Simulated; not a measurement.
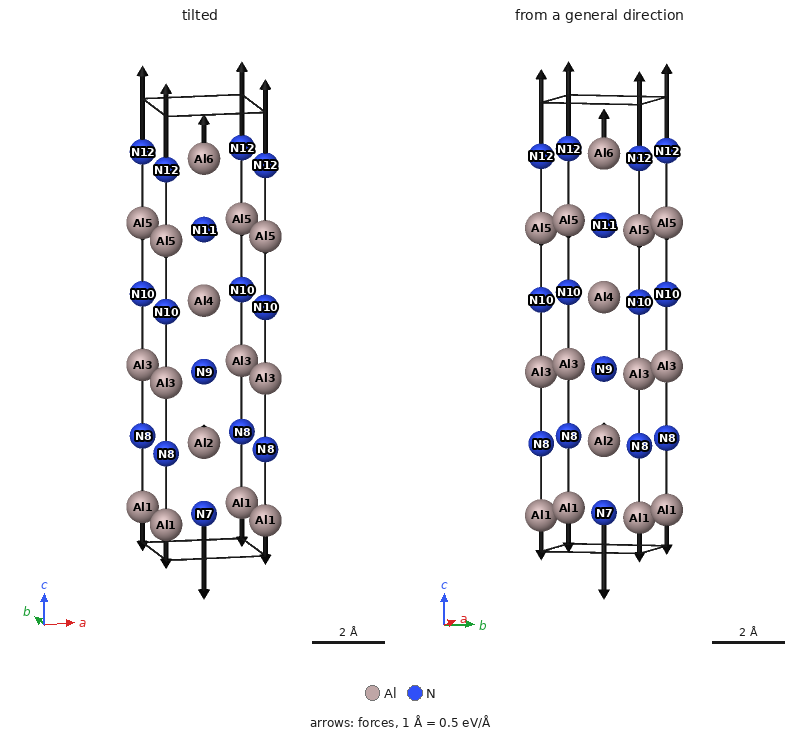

Drawn in the spheres-only manner and seen slightly off an axis and from a general direction. The frame is the simulation cell; atoms at its boundary are shown with their periodic copies. The arrows are the computed forces on the atoms.

System: AlN. The calculation used DFT PBEsol, scalar-relativistic, plane waves, PAW, with plane-wave cutoff 420 eV, 8×8×2 k-mesh, Gaussian smearing of 0.05 eV, no spin polarisation.

Q: Would an optimiser stop at this geometry?

A: No. The atoms still feel forces of up to about 1.1 eV/Å, far above a usual threshold of 0.01 to 0.03 eV/Å.

Q: Which atom is furthest from force balance?

A: N7 and N12, about 1.1 eV/Å.

Its origin is a structure listed in the Materials Project. The crystal was then opened or pressed together across a cut. It went into a calculation with the program.

Timing: the PBEsol single point behind this (12 atoms in its input) needed 3.7 s (wall time) on 2 threads of Arm Neoverse V2, with a peak memory of 0.38 GiB. The host was shared, so the time is rough. The program was a development build.
